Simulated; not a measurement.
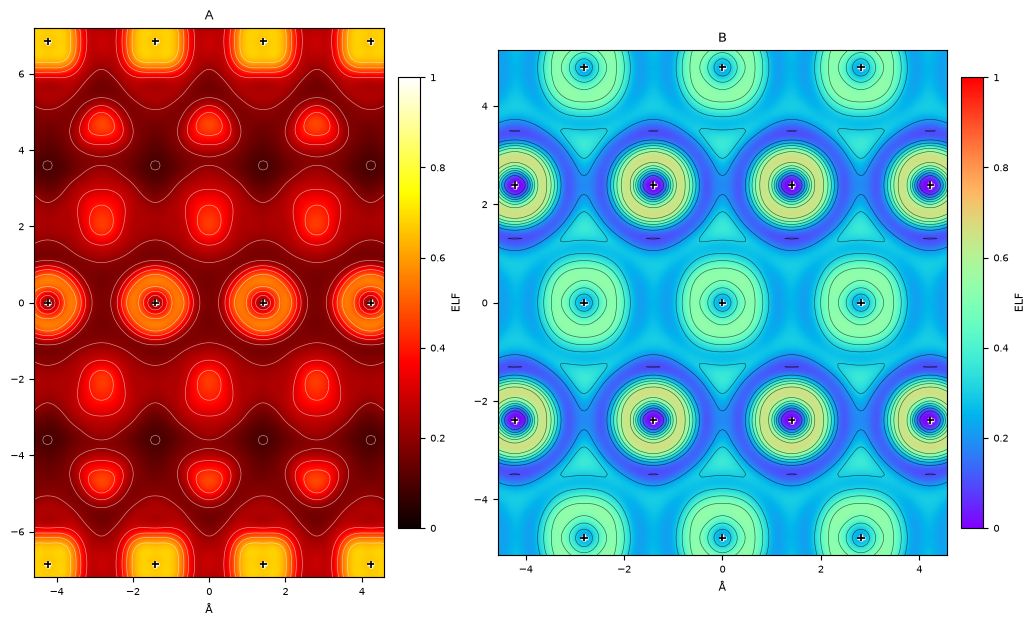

The ELF of 2 systems, each on a plane through atoms (crosses mark nuclei in the plane).

Level of theory: Kohn-Sham DFT of a periodic cell, B3LYP, built-in PAW.

System 1: PdPt, the (100) plane of the conventional cell. Space group R-3m; a structure from a database of computed crystals, not necessarily the ambient phase.

System 2: TiPd, the (011̄) plane of the conventional cell. Space group P4/mmm; a structure from a database of computed crystals, not necessarily the ambient phase; computed pressure about 5 GPa in this cell.

```
Pd Ti
1.0
     2.81471    0.00000    0.00000
     0.00000    2.81471    0.00000
     0.00000    0.00000    3.86576
Pd Ti
1 1
Direct
  0.50000 0.50000 0.50000
  0.00000 0.00000 0.00000
```

### Which map belongs to which system?

Panel A is system 1, PdPt: the plane holds Pt and Pd. Pt–Pt (2.82 Å): the ELF is about 0.30 at the midpoint: no shared electron pair shows on this line. Panel B is system 2, TiPd: the plane holds Pd and Ti. Ti–Pd (2.77 Å): the ELF is about 0.25 at the midpoint: no localised pair shows between them.

Wall-clock times with 2 atoms in the input: B3LYP single point, 30 s; B3LYP cell relaxation, 80 s. They ran on one NVIDIA H100 GPU, with 2 threads of AMD EPYC 7R13 (Zen 3). This isn't a like-for-like benchmark. The hosts were shared, and the program was a development build.
